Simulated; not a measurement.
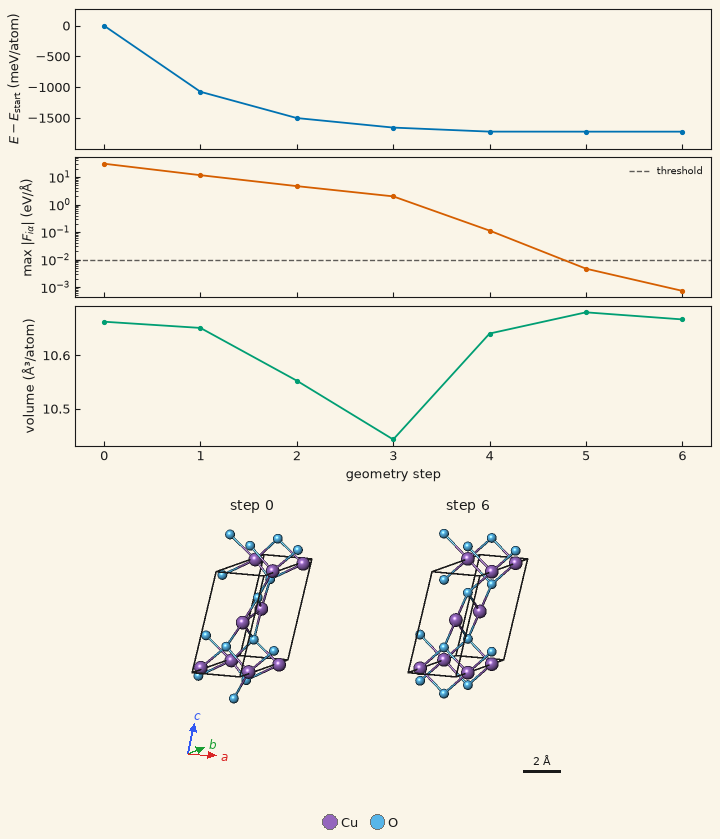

First and last geometry of a relaxation of a crystal of CuO (set up in P1), with the history of the run. The picture is a ball-and-stick view of the cell of the calculation, seen slightly off an axis.

Case: a zone-boundary wave of random shape, sigma 0.25 Å; relaxed back.

Method: DFT PBEsol, scalar-relativistic, plane waves, PAW.

The input:
```yaml
crystal:
  lattice:
    - [2.0425330805, -2.0503581781, 0.0]
    - [-4.0850661609, -4.1007163563, 0.0]
    - [-2.0425330805, -2.0503581781, -5.0922648297]
  atoms:
    - { symbol: Cu, position: [0.0553264421, 0.7656342662, -0.0066699449] }
    - { symbol: Cu, position: [-0.0553264421, 0.2343657338, 0.0066699449] }
    - { symbol: Cu, position: [0.4953761607, 0.3293548902, 0.460943987] }
    - { symbol: Cu, position: [0.5046238393, 0.6706451098, 0.539056013] }
    - { symbol: O, position: [0.5991669671, 0.4245157697, 0.6969743872] }
    - { symbol: O, position: [0.4008330329, 0.8254842303, 0.8030256128] }
    - { symbol: O, position: [0.5442495518, 0.6223005654, 0.2448348979] }
    - { symbol: O, position: [0.4557504482, 0.1276994346, 0.2551651021] }
basis:
  ecutwfc: 420
kpoints:
  mp_grid: { grid: [12, 8, 8] }
hamiltonian:
  xc: pbesol
scf:
  occupations: { method: gaussian, width: 0.15 }
output:
  forces: true
  stress: true
  eigenvalues: true
relax:
  adjacent_minimum: "off"
  f_tol: 0.01
  max_steps: 80
  cell: { stress_tol: 0.1 }
```

Command:
```bash
dft run input.yaml --threads 2 --pin off --max-ram 5120MiB --backend cpu --events-out ev --progress --plain --runs-dir out
```

> Read the history and describe the run.

The run was cut off at its time limit before the program reported convergence, but its last step already meets the force threshold: the largest component is 0.00073 eV/Å against 0.01 eV/Å. The pressure is within 0.01 GPa of its target. The largest moves relative to the cell, 0.42 Å, are those of O5 and O6. O5 goes along [−2 −1 1]. Largest moves by element: O 0.42 Å, Cu 0.40 Å. The drawn cell changes at constant volume: a 2.894 → 2.895 Å (0.0 %), b 5.788 → 5.789 Å (0.0 %), c unchanged at 5.857 Å, β 89.9° → 90.0°, γ 89.8° → 89.9°. Near-neighbour distances that change, for instance: Cu3–O6 2.612 → 1.928 Å, Cu3–Cu4 2.237 → 2.895 Å, Cu4–O5 1.287 → 1.928 Å, Cu2–O5 2.474 → 1.928 Å. New near contacts form, among them: Cu2–O5 (2.47 → 1.93 Å), Cu3–O6 (2.61 → 1.93 Å), Cu4–O8 (2.33 → 1.93 Å). Among the angles between lasting bonds that change: Cu2–O5–Cu4 135.9° → 115.8°, O5–Cu2–O8 160.6° → 180.0°, O6–Cu1–O7 162.7° → 180.0°. The space group (tolerance 0.01 Å) goes from P1 (No. 1) to P4_2/mmc (No. 131). After 6 geometry steps the energy has fallen by 1723 meV per atom. The largest force component goes from 30 to 0.00073 eV/Å. The pressure goes from 66.81 to 0.01 GPa.

| step | E − E(0), meV/atom | largest force component, eV/Å | pressure, GPa | volume, Å³/atom |
| --- | --- | --- | --- | --- |
| 0 | 0.00 | 30.3885 | 66.81 | 10.663 |
| 1 | -1074.31 | 11.6479 | 27.75 | 10.651 |
| 2 | -1501.62 | 4.6685 | 10.59 | 10.553 |
| 3 | -1656.60 | 1.9837 | 4.85 | 10.443 |
| 4 | -1722.17 | 0.1133 | 0.32 | 10.641 |
| 5 | -1722.73 | 0.0047 | -0.20 | 10.681 |
| 6 | -1722.82 | 0.0007 | 0.01 | 10.667 |

Limits of the set-up: without a dispersion correction the spacing of layers or molecules that only dispersion holds together is unreliable.

Run time: the PBEsol cell relaxation behind this (8 atoms in its input) was stopped at its time limit after 10 min of wall time on 2 threads of Intel Xeon Platinum 8488C (Sapphire Rapids), with a peak memory of 1.5 GiB. The host was shared, and the program was a development build.
